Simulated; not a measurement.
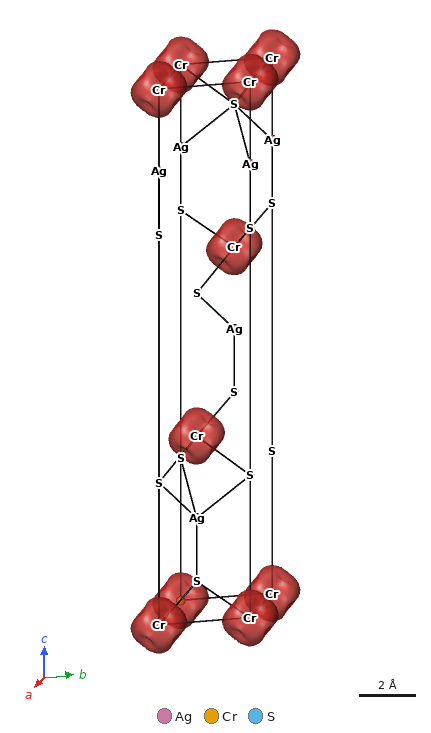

Figure. CrAgS₂. Isosurface of the spin density at +0.15 e/Å³ (red), seen slightly off an axis. Sticks mark near contacts.

Space group R3m; spin-polarised.

Method: Kohn-Sham DFT of a periodic cell, PBEsol with D3(BJ), built-in PAW.

### Describe the spin distribution.

The largest spin moments sit on Cr: +2.6 μB (×3) in one cell of 12 atoms: parallel main moments, as the calculation's own cell holds one site of this kind. The cell of the calculation (4 atoms) carries 3.0 μB of net spin moment.

Run time: the PBEsol+D3(BJ) cell relaxation behind this needed 48 s of wall time on 2 threads of Intel Xeon 6975P-C (Granite Rapids). Shared host; development build.
